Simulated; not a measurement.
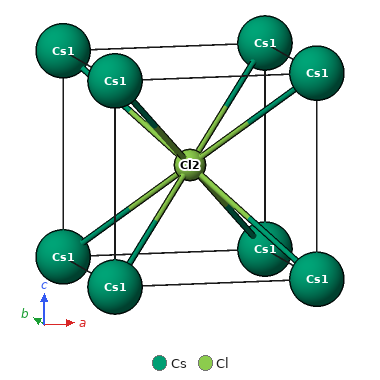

The system is CsCl (Pm-3m, No. 221; 2 atoms in the cell); the picture shows the reference structure. 
- The cell is strained homogeneously, by one strain along x and y and another along z, with fractional coordinates fixed (x, y and z along the cube axes).
- Coordinates scanned: (1) strain along x and y; (2) strain along z.
- The grid has 5 × 5 points.
- Points are written as (first, second).
- All energies are given in meV/atom relative to the lowest grid point.
- The reference cell is the one listed in the database, not relaxed at this level.
- These are results of DFT r2SCAN, scalar-relativistic, plane waves, PAW, not measurements. Settings: cutoff 500 eV, k-mesh 6×6×6, gaussian smearing 0.05 eV, no spin polarisation.

Its coordinates:

```yaml
crystal:
  lattice:
    - [4.12300, 0.00000, 0.00000]
    - [0.00000, 4.12300, 0.00000]
    - [0.00000, 0.00000, 4.12300]
  atoms:
    - { symbol: Cs, position: [0.00000, 0.00000, 0.00000] }
    - { symbol: Cl, position: [0.50000, 0.50000, 0.50000] }
```

Range: strain along x and y from −5.0 to 5.0 %; strain along z from −5.0 to 5.0 %.

What landscape does the calculation give?

Answer. The lowest grid point is at (0.0 %, 0.0 %). It is the only kind of minimum in the scanned range. The highest grid point, (−5.0 %, −5.0 %), lies 66.8 meV/atom above the lowest. Round the minimum the valley is somewhat tilted: raising strain along x and y shifts the best value of strain along z downwards (coupling k₁₂/√(k₁₁k₂₂) about 0.3). The gap on the k-mesh is 5.9 eV at the lowest point and runs from 5.4 to 5.9 eV over the map.

```tsv
strain along z ↓, strain along x and y →	−5.0	−2.5	0.0	2.5	5.0
5.0	29.6	11.4	7.2	14.4	31.1
2.5	29.6	7.9	1.2	6.8	22.6
0.0	35.4	9.7	0.0	3.6	18.0
−2.5	47.6	17.2	4.0	5.2	18.1
−5.0	66.8	31.1	14.1	12.4	23.4
```

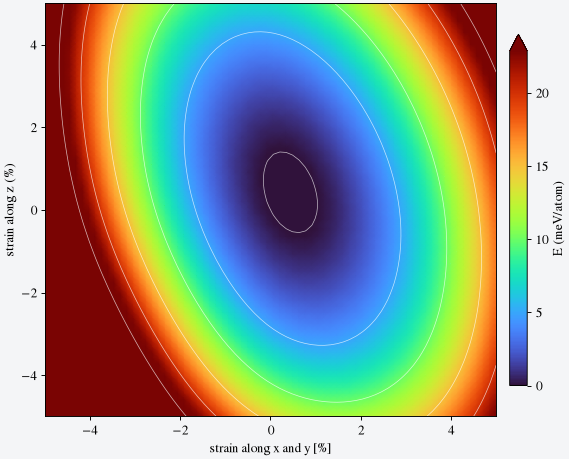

Drawn: a smooth colour map with a few white contour lines, one colour for all values above the top of the scale. Between grid points the surface is interpolated.
